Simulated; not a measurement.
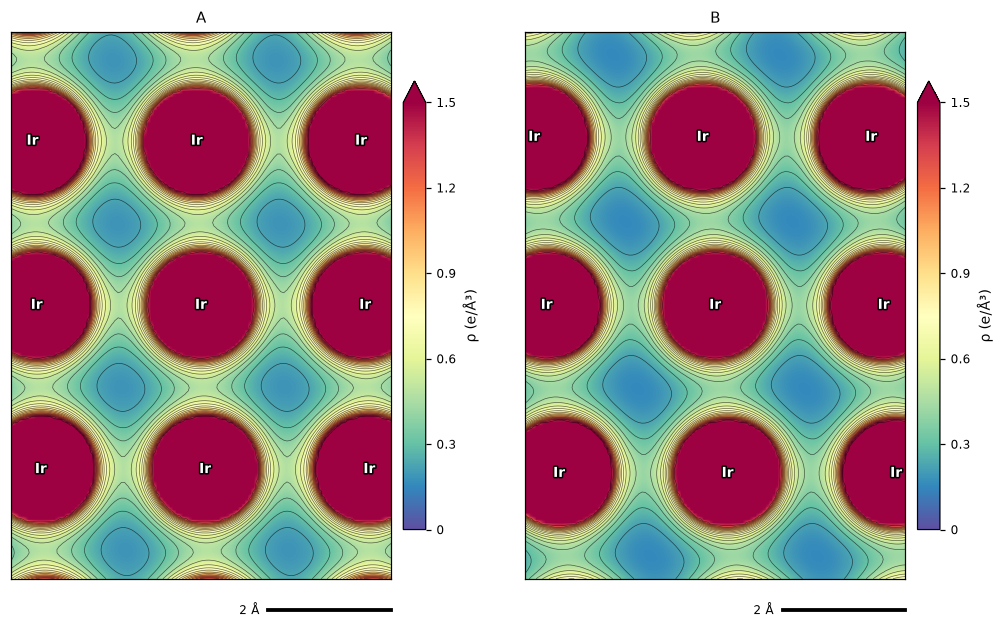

Ir. The valence charge density (pseudo) of two cells that differ in size and shape, on the (101) plane of each (indices in the axes of the calculation cell), at one length scale and on one colour scale: B has 15.2 Å³ an atom and A 13.8.

Space group I4/mmm; computed without spin polarisation.

All numbers below come from DFT PBEsol, scalar-relativistic, plane waves, PAW.

The larger cell:

```
Ir
1.0
     0.00000    2.01568    1.87171
     2.01568    0.00000    1.87171
     2.01568    2.01568    0.00000
Ir
1
Direct
  0.00000 0.00000 0.00000
```

The smaller cell: a = 2.681 Å, b = 2.681 Å, c = 2.715 Å, α = 59.58°, β = 59.58°, γ = 60.83°.

What changes from the larger cell to the smaller?

From the larger cell to the smaller, the shortest Ir–Ir contact goes from 2.75 to 2.68 Å, and the density at its midpoint from 0.41 to 0.47 e/Å³; the pressure goes from −24 to 8 GPa.

Time and hardware: of two timed runs behind this (PBEsol single point), the shorter needed 22 s of wall time and the longer 27 s, on one thread of Intel Xeon at 2.5 GHz (Skylake/Cascade Lake). The hosts were shared, and the program was a development build.
